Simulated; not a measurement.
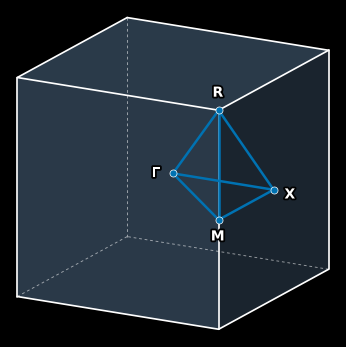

Crystal: AlGa3N4, coordinates from a relaxation with the program, DFT PBE, scalar-relativistic, plane waves, PAW. The figure shows the first Brillouin zone with its special points and a band path. Geometry calculated from the standardised cell; symmetry tolerance 0.002 Å.

Labels and path follow the convention of Hinuma et al. (2017), as computed by seekpath.

Name the Bravais lattice of the crystal.

Answer. A simple cubic lattice (cP; extended symbol cP2). The zone is a cube: 6 faces (6 with 4 edges), 12 edges, 8 vertices.

In which order does the conventional band path visit the special points?

Answer. Γ–X–M–Γ–R–X | R–M

Run time: a run of the PBE cell relaxation behind this (8 atoms in its input) took 22 s on 4 threads of Arm Neoverse N1, with a peak memory of 0.41 GiB. The host was shared, so the time is rough. The program was a development build.
